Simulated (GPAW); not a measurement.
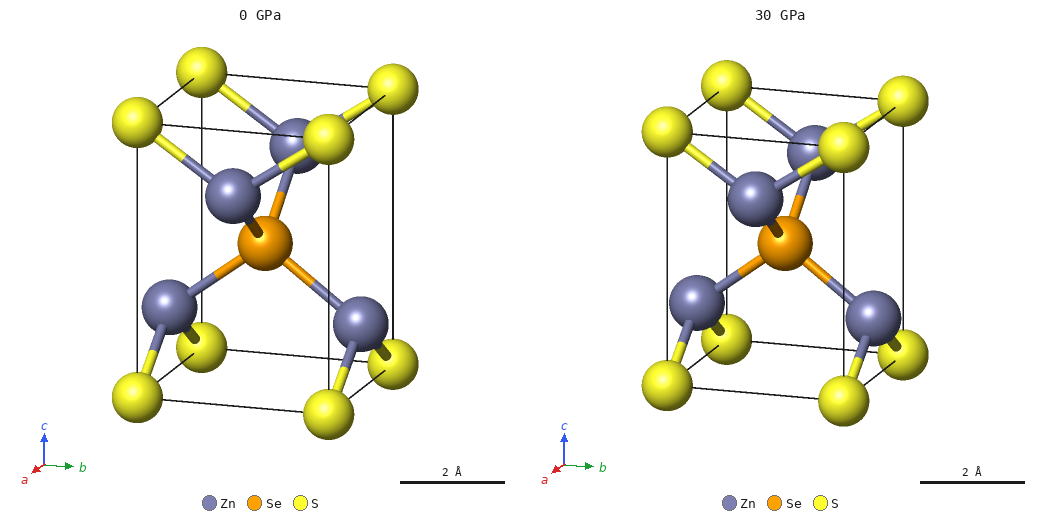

Zn₂SeS, space group P-4m2 (No. 115), relaxed (cell and atoms) under a series of hydrostatic pressures; the conventional cell is drawn at the lowest and the highest, to one scale (sticks follow a distance rule). The start was a structure listed in the Materials Project. It needn't be the stable form of this composition.

Alike in all runs: GPAW 26.7.0; functional PBEsol; potentials PAW data sets generated in the run's folder for this functional; cutoff 600 eV; k mesh 5 × 5 × 4 on the run's cell of 4 atoms; occupations fermi-dirac, width 0.05 eV; no spin polarisation; no spin-orbit coupling.

| pressure (GPa) | volume (Å³/atom) | a (Å) | c (Å) |
| --- | --- | --- | --- |
| 0.0 | 20.732 | 3.887 | 5.488 |
| 2.0 | 20.204 | 3.854 | 5.441 |
| 5.0 | ? | ? | ? |
| 10.1 | 18.584 | 3.748 | 5.291 |
| 20.0 | 17.250 | 3.657 | 5.160 |
| 30.0 | 16.267 | 3.586 | 5.060 |

### What equation of state do the given rows imply, and what volume does it predict for the missing row?

The fit gives V0 = 20.74 Å³/atom, B0 = 72 GPa and B0′ = 4.4, which puts the volume at 5.0 GPa at 19.51 Å³/atom. The run gave volume 19.508 Å³/atom; a 3.809 Å; c 5.377 Å.

### Which axis yields most up to 30 GPa?

The axes shrink nearly alike: a −7.7 %, c −7.8 %, against −21.5 % in volume.

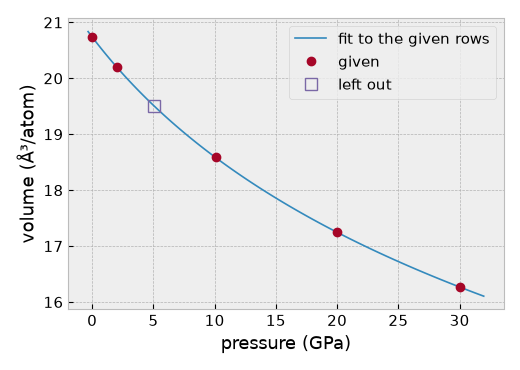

Volume against pressure, with the fit. The structure was kept in its own symmetry, so a change to another phase within this range wouldn't be seen. The gaps aren't listed, since this mesh can miss the band edges.

Caveat: later steps reuse the first step's grids.

Cost: 6 timed runs behind this (PBEsol cell relaxation; inputs of 4 atoms) needed 2.2 to 5.4 min of wall time each (median 4.6 min), on one thread of Arm Neoverse N1. The hosts were shared with other jobs, which can slow a run.
